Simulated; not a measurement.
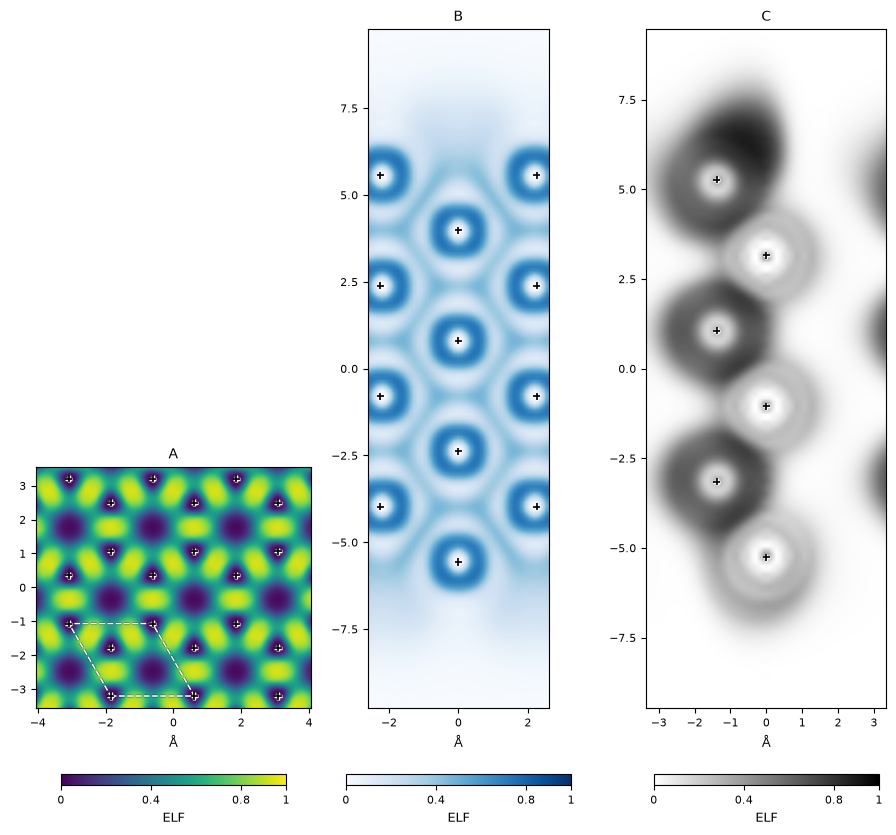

The electron localisation function of 3 systems, each on a plane through atoms (crosses mark nuclei in the plane).

All numbers below come from an electronic-structure code, DFT PBE, scalar-relativistic, plane waves, PAW.

System 1: C, the (001) plane of the conventional cell. Space group R-3m; a cell that goes back to a database of computed crystals (as listed there, or changed since), not necessarily the ambient phase.

System 2: InGaAs2 (slab), the (100) plane of the calculation cell, a cut from vacuum to vacuum. Not relaxed (largest force 1.6 eV/Å).

```yaml
crystal:
  lattice:
    - [4.20908, 0.00000, 0.00000]
    - [0.00000, 5.99974, 0.00000]
    - [0.00000, 0.00000, 25.52270]
  atoms:
    - { symbol: Ga, position: [0.50000, 0.00000, 0.29386] }
    - { symbol: As, position: [0.00000, 0.23073, 0.29386] }
    - { symbol: In, position: [0.00000, 0.50000, 0.37631] }
    - { symbol: As, position: [0.50000, 0.76927, 0.37631] }
    - { symbol: Ga, position: [0.50000, 0.00000, 0.45877] }
    - { symbol: As, position: [0.00000, 0.23073, 0.45877] }
    - { symbol: In, position: [0.00000, 0.50000, 0.54123] }
    - { symbol: As, position: [0.50000, 0.76927, 0.54123] }
    - { symbol: Ga, position: [0.50000, 0.00000, 0.62369] }
    - { symbol: As, position: [0.00000, 0.23073, 0.62369] }
    - { symbol: In, position: [0.00000, 0.50000, 0.70614] }
    - { symbol: As, position: [0.50000, 0.76927, 0.70614] }
```

System 3: W (slab), the (11̄0) plane of the calculation cell, a cut from vacuum to vacuum. Changed on purpose from its base cell (repeats removed: -1); not relaxed (largest force 1.8 eV/Å).

```yaml
crystal:
  lattice:
    - [3.18356, 0.00000, 0.00000]
    - [0.00000, 3.18356, 0.00000]
    - [0.00000, 0.00000, 26.14246]
  atoms:
    - { symbol: W, position: [0.50000, 0.50000, 0.28689] }
    - { symbol: W, position: [0.00000, 0.00000, 0.34778] }
    - { symbol: W, position: [0.50000, 0.50000, 0.40867] }
    - { symbol: W, position: [0.00000, 0.00000, 0.46956] }
    - { symbol: W, position: [0.50000, 0.50000, 0.53044] }
    - { symbol: W, position: [0.00000, 0.00000, 0.59133] }
    - { symbol: W, position: [0.50000, 0.50000, 0.65222] }
    - { symbol: W, position: [0.00000, 0.00000, 0.71311] }
```

Match each panel to its system.

Panel A is system 1, C: the plane holds C. C–C (1.42 Å): the ELF peaks at about 0.95 between the atoms, as expected for a covalent bond. Panel B is system 3, W: the plane holds W. W–W (2.76 Å): the ELF is about 0.40 at the midpoint. Panel C is system 2, InGaAs2: the plane holds Ga and As. Ga–As (2.52 Å): the ELF peaks at about 0.75 between the atoms, as expected for a shared electron pair.

Wall times: PBE cell relaxation (2 atoms), 41 s on one thread of AMD EPYC 9R45 (Zen 5); PBE single point (2 runs, 8 to 12 atoms), 35 s to 2.9 min each on one thread of virtual AMD Turin (Zen 5). Launch command: `dft run input.yaml --threads 1 --pin off --max-ram 2560MiB --backend cpu --events-out ev --progress --plain --runs-dir out`. The times give a sense of scale, and aren't a controlled comparison. The hosts were shared, so the times are rough. The program was a development build.
